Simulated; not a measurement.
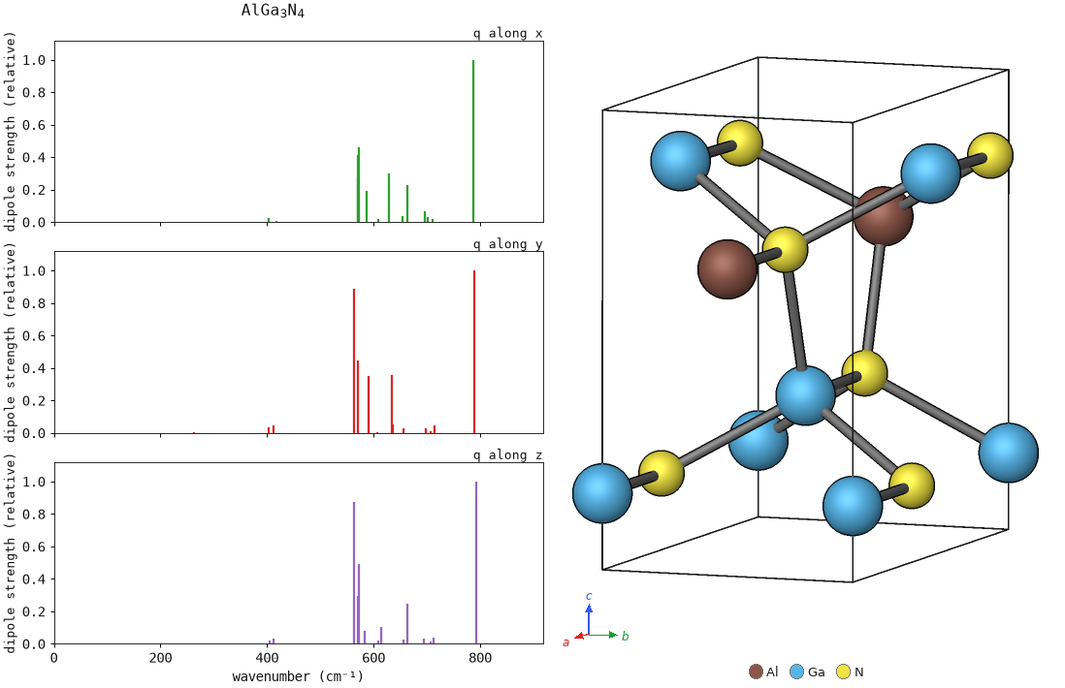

The figure shows the polar optical modes, transverse and longitudinal, for each direction of approach to the zone centre for AlGa₃N₄, space group Pm (No. 6). Each panel is scaled to its strongest line. The conventional cell is drawn beside the plot.

The given structure:
```yaml
crystal:
  lattice:
    - [5.09748, 0.00000, 0.00013]
    - [0.00000, 3.13594, 0.00000]
    - [-0.00355, 0.00000, 5.42748]
  atoms:
    - { symbol: Al, position: [0.00061, 0.50000, 0.66737] }
    - { symbol: Ga, position: [0.49902, 0.50000, 0.33485] }
    - { symbol: Ga, position: [0.49900, 0.00000, 0.83160] }
    - { symbol: Ga, position: [0.99967, 0.00000, 0.16620] }
    - { symbol: N, position: [0.11983, 0.50000, 0.33978] }
    - { symbol: N, position: [0.11792, 0.00000, 0.82670] }
    - { symbol: N, position: [0.62057, 0.00000, 0.16624] }
    - { symbol: N, position: [0.63097, 0.50000, 0.66726] }
```

Calculation: optical phonons of an insulator on the approach to the zone centre along x, y and z with the field of polar modes, imaginary frequencies are negative; plane waves with PAW datasets. Level: LDA, no spin polarisation.

wave cutoff 420 eV; k mesh 6×8×6; occupations fixed; pressure 0 GPa.

### Where do the polar lines stronger than 2 % of the strongest lie for each direction?

Along x the polar lines lie at 403.1, 570.1, 571.4, 571.9, 587.1, 629.3, 655.1, 664.1, 695.8, 702.3, 787.6 cm⁻¹; along y the polar lines lie at 402.3, 412.2, 562.8, 571.4, 591.1, 634.3, 635.5, 656.8, 698.3, 714.7, 788.8 cm⁻¹; along z the polar lines lie at 405.2, 413.1, 562.9, 570.1, 571.9, 583.0, 614.5, 656.0, 664.1, 694.3, 712.0, 792.7 cm⁻¹.

Keep in mind: response not fully shown to be converged on the k mesh.

The LDA phonon run behind this took 6.4 min of wall time on 4 threads of virtual AMD Turin (Zen 5), with a peak memory of 2.4 GiB. Command: `dft run input.yaml --threads 4 --pin off --max-ram 12288MiB --backend cpu --events-out ev --progress --plain --runs-dir out`. The host was shared, so the time is rough. The program was a development build.
